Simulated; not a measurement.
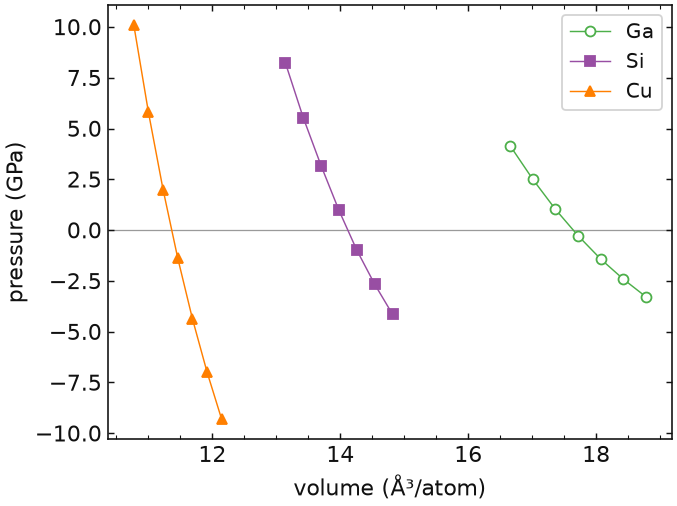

The picture above shows the pressure against volume, with one curve for each element, for Cu, Ga and Si (all in space group I4/mmm (No. 139)).

Calculation: all-electron LAPW DFT, no spin polarisation; energies at scaled volumes of the given cell, shape and fractions fixed, counted from the fit's minimum, third-order Birch-Murnaghan fit. Level: PBEsol.

```json
{"setting": "k mesh", "value": "13×13×13"}
{"setting": "occupations", "value": "Fermi–Dirac"}
{"setting": "smearing width", "value": "0.05 eV"}
{"setting": "potentials", "value": "all electron LAPW, scalar relativistic"}
```

Order the curves by fitted equilibrium volume, smallest first.

Answer. Cu 11.361, Si 14.115, Ga 17.637 Å³/atom.

Order the curves by fitted bulk modulus, smallest first.

Answer. Ga 62.3, Si 97.3, Cu 165.3 GPa.

For Ga: read off the course of the pressure.

Answer. It falls from 4.15 GPa at volume 16.66 Å³/atom to −3.29 GPa at 18.78 Å³/atom, and changes sign near 17.64 Å³/atom.

Limits of the calculation: the atomic fractions, and in a volume scan the shape, are frozen while scaling, which makes layered, chain and framework solids too stiff.

Run times: 3 timed runs behind this (PBEsol equation of state) took 60 to 86 s of wall time each, on one thread of various Arm Neoverse processors. The hosts were shared, and the program was a development build.
